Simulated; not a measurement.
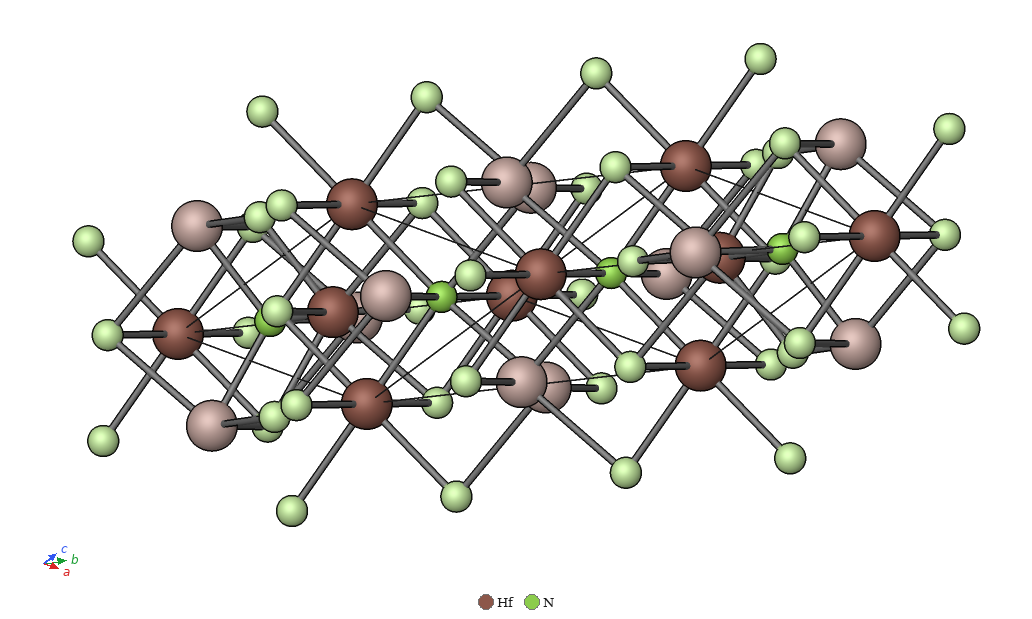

View slightly off an axis, drawn as a ball-and-stick model. The simulation cell is outlined; an atom on or near a face, edge or corner is repeated at each equivalent position. Periodic images bonded to atoms of the box are shown as well, in fainter colours.

Here is the input:
```yaml
crystal:
  lattice:
    - [1.6922732645, 0.9770344248, 8.3155249956]
    - [-1.6922732645, 0.9770344248, 8.3155249956]
    - [0.0, -1.9540688496, 8.3155249956]
  atoms:
    - { symbol: Hf, position: [0.2222796608, 0.2222796608, 0.2222796608] }
    - { symbol: Hf, position: [0.7777203392, 0.7777203392, 0.7777203392] }
    - { symbol: Hf, position: [0.0, 0.0, 0.0] }
    - { symbol: "N", position: [0.6216725705, 0.6216725705, 0.6216725705] }
    - { symbol: "N", position: [0.8676170468, 0.8676170468, 0.8676170468] }
    - { symbol: "N", position: [0.1323829532, 0.1323829532, 0.1323829532] }
    - { symbol: "N", position: [0.3783274295, 0.3783274295, 0.3783274295] }
basis:
  ecutwfc: 420
kpoints:
  mp_grid: { grid: [12, 12, 12] }
  band_path:
    path:
      - [[0.0, 0.0, 0.0], [0.5, 0.5, 0.5], [0.82412992, 0.17587008, 0.5]]
      - [[0.5, -0.17587008, 0.17587008], [0.5, 0.0, 0.0], [0.0, 0.0, 0.0], [0.33793504, -0.33793504, 0.0]]
      - [[0.66206496, 0.0, 0.33793504], [0.5, 0.0, 0.5], [0.0, 0.0, 0.0]]
    npoints: 14
hamiltonian:
  xc: pbesol
scf:
  occupations: { method: gaussian, width: 0.02 }
  n_extra_bands: 17
output:
  forces: true
  stress: true
  eigenvalues: true
  populations: true
  dos: { projected: true, de: 0.02, nscf_kmesh: { grid: [18, 18, 18] } }
  bader: true
  write_density: true
  write_potential: true
  elf: true
  volumetric_format: npy
```
Run as:
```sh
dft run input.yaml --threads 2 --pin off --max-ram 5120MiB --backend cpu --events-out ev --progress --plain --runs-dir out
```

The numbers come from an electronic-structure code, DFT PBEsol, scalar-relativistic, plane waves, PAW, using a cutoff energy of 420 eV, a 12×12×12 mesh of k-points, Gaussian smearing of 0.02 eV, no spin polarisation.

Question: What are the atomic charges by Bader's partition?

Answer: Hf +2.27 e; N -1.78 to -1.63 e. The transfer is large, as in an ionic solid.

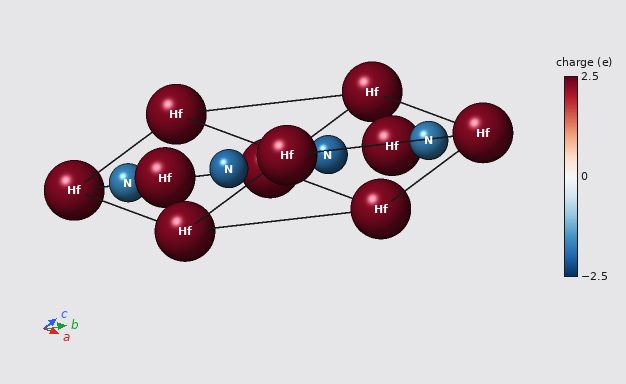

The atoms coloured by those charges.

Its origin is a structure listed in the Materials Project. Earlier steps of the study, as a rule a relaxation of our own, may have changed the cell and positions, so they can lie some per cent off the listed ones. It went into a calculation with the program.

Timing: the PBEsol single point behind this (7 atoms in its input) took 81 s of wall time on 2 threads of Intel Xeon 6975P-C (Granite Rapids), with a peak memory of 1.8 GiB. The host was shared with other jobs. The program was a development build.
